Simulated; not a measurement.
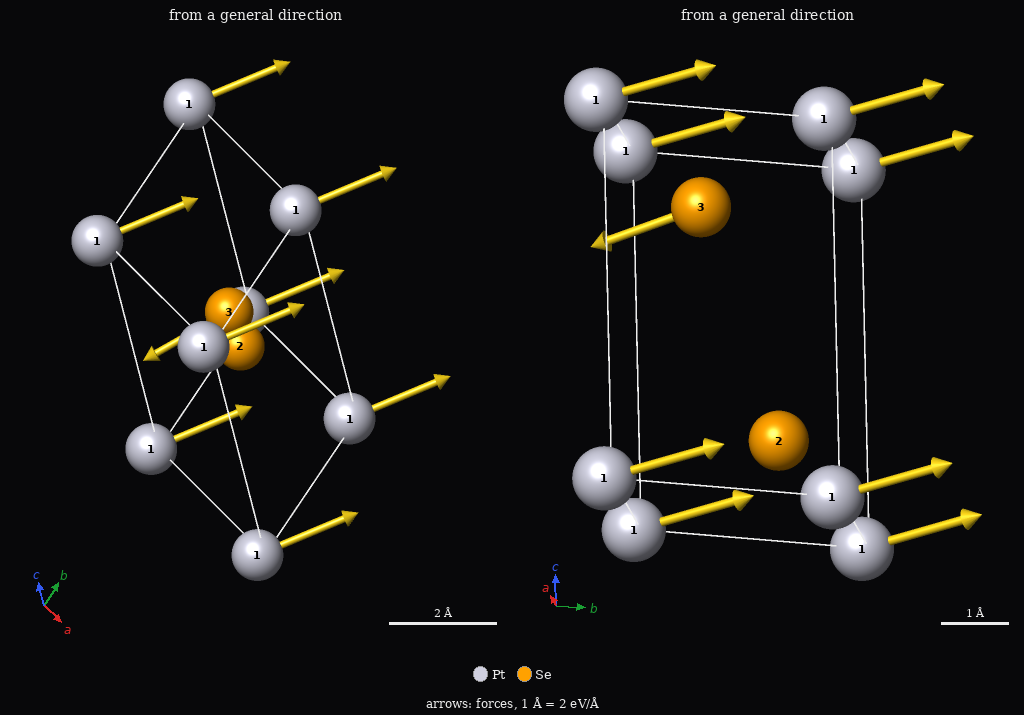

The image is a spheres-only drawing of a crystal, viewed from two general directions. The parallelepiped is the simulation cell. The arrows are the computed forces on the atoms.

System: PtSe2. All computed values are from the program, DFT r2SCAN, scalar-relativistic, plane waves, PAW. Settings: plane waves up to 500 eV, an 8×8×4 grid in reciprocal space, Gaussian smearing of 0.05 eV, no spin polarisation.

**Would an optimiser stop at this geometry?**

No. The atoms still feel forces of up to about 3.2 eV/Å, far above a usual threshold of 0.01 to 0.03 eV/Å.

The model was built from a structure as deposited in the Crystallography Open Database. The cell was then strained or its atoms displaced on purpose. It was run through an electronic-structure code as a DFT input.

Cost: the r2SCAN single point behind this (3 atoms in its input) took 15 s on 4 threads of Arm Neoverse V1, with a peak memory of 0.64 GiB. The host was shared, so the time is rough. The program was a development build.
